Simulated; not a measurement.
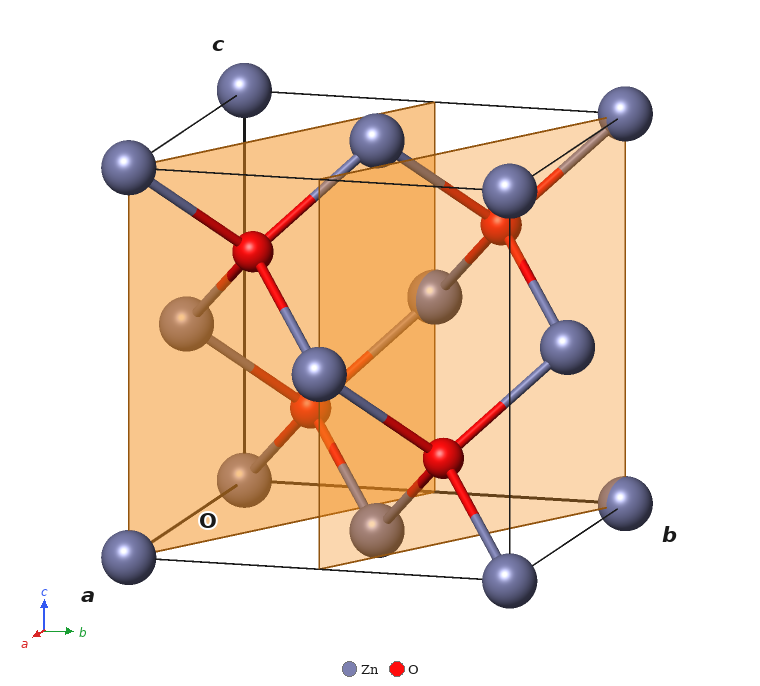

Crystal: ZnO, the input geometry of an electronic-structure calculation (not necessarily at equilibrium). Every member of one family of equally spaced planes, hx + ky + lz = a whole number, that cuts the unit cell is shaded (one member passes through the origin O, touching the cell only at an edge or corner). The drawing is computed from the coordinates (standard cell, symmetry found to 0.002 Å).

a = 4.618 Å, b = 4.618 Å, c = 4.618 Å, α = 90.00°, β = 90.00°, γ = 90.00°.

> Index the planes.

(1 2 0); the opposite sign names the same planes. The member next to the origin meets the axes a at 1, b at 1/2, c never.

> What is the spacing?

d = 2.065 Å.

> Which atoms of the cell lie in these planes (within 0.03 Å)?

2 of the 4 Zn.

> The space group is F-43m, No. 216. How many reflections hkl are equivalent to this one (itself included), and does it occur?

24 reflections are equivalent in the Laue class m-3m. The reflection is systematically absent, by the centring.

Time and hardware: the PBE single point behind this (32 atoms in its input) needed 4.8 s (wall time) on 4 threads of Intel Xeon Platinum 8488C (Sapphire Rapids), with a peak memory of 1 GiB. The host was shared with other jobs. The program was a development build.
